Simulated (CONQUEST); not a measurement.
## Geometry relaxation of Sb (part 1 of 2)

The run: geometry relaxation of Sb (Pm-3m, 1 atom in the cell). Method and program: Kohn-Sham DFT of a periodic cell, LDA, PseudoDojo NC LDA, no spin polarisation (CONQUEST 1.3).

The structure derives from an entry of the Crystallography Open Database.

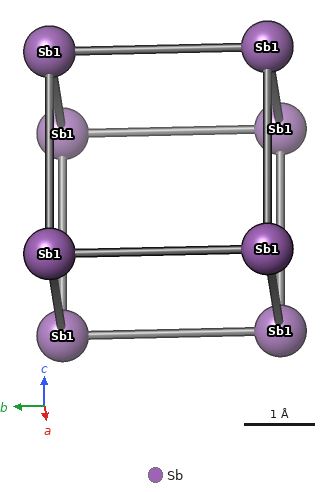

Figure 1. The structure as given in the input (ball-and-stick view of the cell of the calculation, seen at an oblique angle; atoms are numbered from 1 in the order of the input). Near neighbours in the crystal (not all of them lie inside the picture): Sb has 6 Sb at 3.16 Å.

### Key numbers

```tsv
quantity	value
outcome	converged
space group (tolerance 0.01 Å)	Pm-3m (221)
electrons treated	15
free energy	−2468.3470 eV
Fermi energy	−4.013 eV
gap on the k-point mesh	none (metallic)
pressure	1.11 GPa
final volume	30.49 Å³
largest force (length of the vector) at the end	under 0.001 eV/Å
final cell	a = 3.124 Å, b = 3.124 Å, c = 3.124 Å, α = 90.00°, β = 90.00°, γ = 90.00°
hardware	1 thread of Intel Xeon (Sapphire Rapids), 16 GiB of memory available, shared host
```

### Notes

Settings noted for this run: Diag.GammaCentred set to F. Further notes kept with the run: safemin_cell:: Electronic structure dE is similar to atom movement dE; increase tolerance 0.000001897924 0.000000445240; safemin_cell:: Electronic structure dE is similar to atom movement dE; increase tolerance 0.000001243654 0.000000240658; safemin_cell:: Electronic structure dE is similar to atom movement dE; increase tolerance 0.000000819363 0.000000094642; safemin_cell:: Electronic structure dE is similar to atom movement dE; increase tolerance 0.000000541912 -0.000000006983; safemin_cell:: Electronic structure dE is similar to atom movement dE; increase tolerance -0.000000541933 0.000000094621. Points of doubt noted for this run: small atomic basis.

### Input
```
IO.Title Sb
IO.Coordinates coords.dat
IO.FractionalAtomicCoords F
IO.Iprint 2
IO.Iprint_init 1
General.NumberOfSpecies 1
General.PseudopotentialType hamann
AtomMove.TypeOfRun cg
Grid.GridCutoff 100
DM.SolutionMethod diagon
Diag.MPMesh T
Diag.GammaCentred F
Diag.MPMeshX 8
Diag.MPMeshY 8
Diag.MPMeshZ 8
Diag.kT 0.00036749
minE.SCTolerance 1e-6
SC.MaxIters 100
IO.AtomChargeOutput T
AtomMove.NumSteps 25
AtomMove.WriteExtXYZ T
AtomMove.OutputFreq 1
AtomMove.WriteXSF F
AtomMove.MaxForceTol 5e-4
AtomMove.OptCell T
AtomMove.OptCellMethod 1
AtomMove.StressTolerance 0.2
AtomMove.CGLineMin safe
AtomMove.TargetPressure 1
%block ChemicalSpeciesLabel
1 121.750 Sb
%endblock
```

Launched with:
```bash
Conquest
```

### Output
```
Simulation cell dimensions:     5.9715 a0 x     5.9715 a0 x     5.9715 a0

      Atomic coordinates (a0)
         Atom         X         Y         Z  Species
            1    0.0000    0.0000    0.0000        1

         Monkhorst-Pack mesh:   8 x   8 x   8
         Monkhorst-Pack mesh shift:     0.000000   0.000000   0.000000
        This calculation includes non-local pseudopotentials,
         with a maximum core radius of      7.34684720

    Job title: Sb
    Job to be run: CG cell relaxation

    Ground state search:
      Support functions represented with PAO basis
      1:1 PAO to SF mapping
      Non-spin-polarised electrons
      Solving for the K matrix using diagonalisation
      Using Fermi-Dirac smearing

    Integration grid size:     32 x   32 x   32

    Integration grid spacing:  0.187 a0 x 0.187 a0 x 0.187 a0

    Number of species:  1
    --------------------------------------------------------
    |   #  mass (au)  Charge (e)  SF Rad (a0)  NSF  Label  |
    --------------------------------------------------------
    |   1    121.750      15.000        7.651    9  Sb     |
    --------------------------------------------------------
          SCF tolerance:                 0.00000100
          SCF iterations:               100

    LibXC version:  6. 2. 2
    Using the LDA functional Slater exchange
    Using the LDA functional Perdew & Wang

           radial cut-off to be used is taken to be max PAO cut-off radius for this species:    7.346847

           greatest ang. mom. for making density from PAOs:  2
    Minimum blocs/proc is      512. Maximum blocs/proc is      512
    set_atom_dens: In set_atomic_density, electrons :      15.000000000000
 matrix_size & matrix_size_padH =            9           9

    Screened ion int: energy:     -68.388643621987 Ha

    cell_cg_run: starting relaxation with safemin line minimisation
    cell_cg_run: tolerance:   0.2000 GPa Maximum steps:   25
      PulayMixSC: Starting Pulay mixing, A_up =  0.500 A_dn =  0.500
      PulayMixSC: Spin non-polarised calculation.
          Harris-Foulkes Energy            :       -90.710143630341150 Ha
      PulayMixSC: Pulay iteration     1 residual:              0.42754E-03
          Harris-Foulkes Energy            :       -90.710099187018130 Ha
      PulayMixSC: Pulay iteration     2 residual:              0.21133E-03
          Harris-Foulkes Energy            :       -90.710085114440318 Ha
      PulayMixSC: Pulay iteration     3 residual:              0.15183E-05
          Harris-Foulkes Energy            :       -90.710085112495619 Ha
      PulayMixSC: Pulay iteration     4 residual:              0.14437E-07
      PulayMixSC: Reached SCF tolerance of  0.14437E-07 after      4 iterations
      | Number of electrons      =        15.000023
      |* Harris-Foulkes energy   =       -90.710085112495619 Ha
      |* DFT total energy        =       -90.710085112495165 Ha

      force: Forces on atoms (Ha/a0)
      force:  Atom   X              Y              Z
      force:     1  -0.0000000000   0.0000000000  -0.0000000000

      force: Maximum force :        0.00000000(Ha/a0) on atom         1 in z direction
      force: Force Residual:        0.00000000 Ha/a0
      force: Total stress:          0.84427539     0.84427539     0.84427539 GPa
      force: Average pressure:     -0.84427539 GPa

      get_E_and_F: Change in energy during last step of electronic optimisation:  0.19447E-08

    GeomOpt - Iter:    0 MaxStr:   1.84427539 GPa H:     -90.70284742 Ha dH:   0.00000000Ha

      safemin_cell: seeking bracketing triplet of points

      PulayMixSC: Starting Pulay mixing, A_up =  0.500 A_dn =  0.500
      PulayMixSC: Spin non-polarised calculation.
          Harris-Foulkes Energy            :       -90.710107092443451 Ha
      PulayMixSC: Pulay iteration     1 residual:              0.86806E-05
          Harris-Foulkes Energy            :       -90.710107073405766 Ha
      PulayMixSC: Pulay iteration     2 residual:              0.43334E-05
          Harris-Foulkes Energy            :       -90.710107067087534 Ha
      PulayMixSC: Pulay iteration     3 residual:              0.30641E-08
      PulayMixSC: Reached SCF tolerance of  0.30641E-08 after      3 iterations
      | Number of electrons      =        15.000019
      |* Harris-Foulkes energy   =       -90.710107067087534 Ha
      |* DFT total energy        =       -90.710107067087279 Ha
      get_E_and_F: Change in energy during last step of electronic optimisation:  0.63182E-08
      PulayMixSC: Starting Pulay mixing, A_up =  0.500 A_dn =  0.500
      PulayMixSC: Spin non-polarised calculation.
          Harris-Foulkes Energy            :       -90.710115667693827 Ha
      PulayMixSC: Pulay iteration     1 residual:              0.44566E-05
          Harris-Foulkes Energy            :       -90.710115662618122 Ha
      PulayMixSC: Pulay iteration     2 residual:              0.22249E-05
          Harris-Foulkes Energy            :       -90.710115660933354 Ha
      PulayMixSC: Pulay iteration     3 residual:              0.14188E-08
      PulayMixSC: Reached SCF tolerance of  0.14188E-08 after      3 iterations
      | Number of electrons      =        15.000018
      |* Harris-Foulkes energy   =       -90.710115660933354 Ha
      |* DFT total energy        =       -90.710115660933752 Ha
      get_E_and_F: Change in energy during last step of electronic optimisation:  0.16848E-08
      PulayMixSC: Starting Pulay mixing, A_up =  0.500 A_dn =  0.500
      PulayMixSC: Spin non-polarised calculation.
          Harris-Foulkes Energy            :       -90.710126027418454 Ha
      PulayMixSC: Pulay iteration     1 residual:              0.69086E-05
          Harris-Foulkes Energy            :       -90.710126015151999 Ha
      PulayMixSC: Pulay iteration     2 residual:              0.34497E-05
          Harris-Foulkes Energy            :       -90.710126011081599 Ha
      PulayMixSC: Pulay iteration     3 residual:              0.34777E-08
      PulayMixSC: Reached SCF tolerance of  0.34777E-08 after      3 iterations
      | Number of electrons      =        15.000016
      |* Harris-Foulkes energy   =       -90.710126011081599 Ha
      |* DFT total energy        =       -90.710126011081826 Ha
      get_E_and_F: Change in energy during last step of electronic optimisation:  0.40704E-08
      PulayMixSC: Starting Pulay mixing, A_up =  0.500 A_dn =  0.500
      PulayMixSC: Spin non-polarised calculation.
          Harris-Foulkes Energy            :       -90.710134540152026 Ha
      PulayMixSC: Pulay iteration     1 residual:              0.10804E-04
          Harris-Foulkes Energy            :       -90.710134509678738 Ha
      PulayMixSC: Pulay iteration     2 residual:              0.53953E-05
          Harris-Foulkes Energy            :       -90.710134499574679 Ha
      PulayMixSC: Pulay iteration     3 residual:              0.92811E-08
      PulayMixSC: Reached SCF tolerance of  0.92811E-08 after      3 iterations
      | Number of electrons      =        15.000013
      |* Harris-Foulkes energy   =       -90.710134499574679 Ha
      |* DFT total energy        =       -90.710134499574508 Ha
      get_E_and_F: Change in energy during last step of electronic optimisation:  0.10104E-07
      PulayMixSC: Starting Pulay mixing, A_up =  0.500 A_dn =  0.500
      PulayMixSC: Spin non-polarised calculation.
          Harris-Foulkes Energy            :       -90.710131197159399 Ha
      PulayMixSC: Pulay iteration     1 residual:              0.17108E-04
          Harris-Foulkes Energy            :       -90.710131118753111 Ha
      PulayMixSC: Pulay iteration     2 residual:              0.85444E-05
          Harris-Foulkes Energy            :       -90.710131092791897 Ha
      PulayMixSC: Pulay iteration     3 residual:              0.21962E-07
      PulayMixSC: Reached SCF tolerance of  0.21962E-07 after      3 iterations
      | Number of electrons      =        15.000011
      |* Harris-Foulkes energy   =       -90.710131092791897 Ha
      |* DFT total energy        =       -90.710131092791443 Ha
      get_E_and_F: Change in energy during last step of electronic optimisation:  0.25961E-07
      PulayMixSC: Starting Pulay mixing, A_up =  0.500 A_dn =  0.500
      PulayMixSC: Spin non-polarised calculation.
          Harris-Foulkes Energy            :       -90.710068228723657 Ha
      PulayMixSC: Pulay iteration     1 residual:              0.27654E-04
          Harris-Foulkes Energy            :       -90.710068016323248 Ha
      PulayMixSC: Pulay iteration     2 residual:              0.13812E-04
          Harris-Foulkes Energy            :       -90.710067946145813 Ha
      PulayMixSC: Pulay iteration     3 residual:              0.49375E-07
      PulayMixSC: Reached SCF tolerance of  0.49375E-07 after      3 iterations
      | Number of electrons      =        15.000012
      |* Harris-Foulkes energy   =       -90.710067946145813 Ha
      |* DFT total energy        =       -90.710067946143511 Ha
      get_E_and_F: Change in energy during last step of electronic optimisation:  0.70177E-07
      PulayMixSC: Starting Pulay mixing, A_up =  0.500 A_dn =  0.500
      PulayMixSC: Spin non-polarised calculation.
          Harris-Foulkes Energy            :       -90.709874095486896 Ha
      PulayMixSC: Pulay iteration     1 residual:              0.46255E-04
          Harris-Foulkes Energy            :       -90.709873464254457 Ha
      PulayMixSC: Pulay iteration     2 residual:              0.23100E-04
          Harris-Foulkes Energy            :       -90.709873256415136 Ha
      PulayMixSC: Pulay iteration     3 residual:              0.11321E-06
      PulayMixSC: Reached SCF tolerance of  0.11321E-06 after      3 iterations
      | Number of electrons      =        15.000022
      |* Harris-Foulkes energy   =       -90.709873256415136 Ha
      |* DFT total energy        =       -90.709873256401238 Ha
      get_E_and_F: Change in energy during last step of electronic optimisation:  0.20784E-06

      safemin_cell: Interpolating minimum
```
